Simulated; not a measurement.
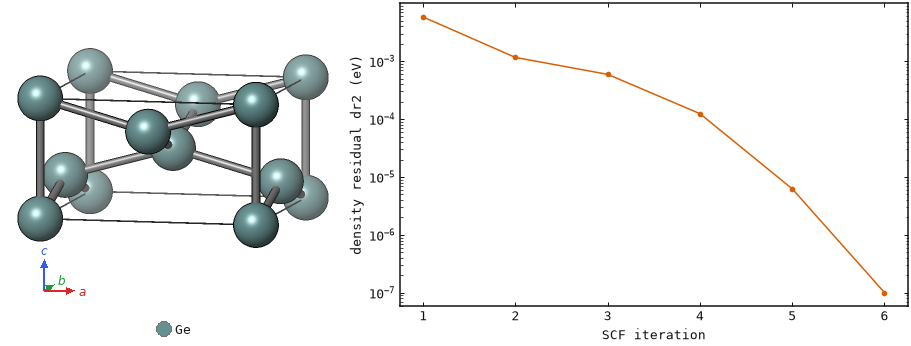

Beside the plot: the structure in its conventional cell.

Plot: SCF iterations of a calculation: density residual dr2. Ge (Imma, 2 atoms in the cell); DFT r2SCAN, scalar-relativistic, plane waves, PAW; cutoff 500 eV, 26×26×26 k-mesh, Gaussian smearing of 0.15 eV. The starting density is a sum of atomic densities corrected by a trained network.

It did not finish: the time limit cut it off after 6 iterations. The residual goes from 6 × 10⁻³ at the first step to 10⁻⁷ at the last. From the first spectrum the program read the system as a metal and chose the Kerker preconditioner. The residual starts near 6 × 10⁻³ and ends near 10⁻⁷ eV.

The r2SCAN single point behind this was stopped at its time limit after 3.8 min of wall time on one thread of Intel Xeon at 2.5 GHz (Skylake/Cascade Lake). Shared host; development build.
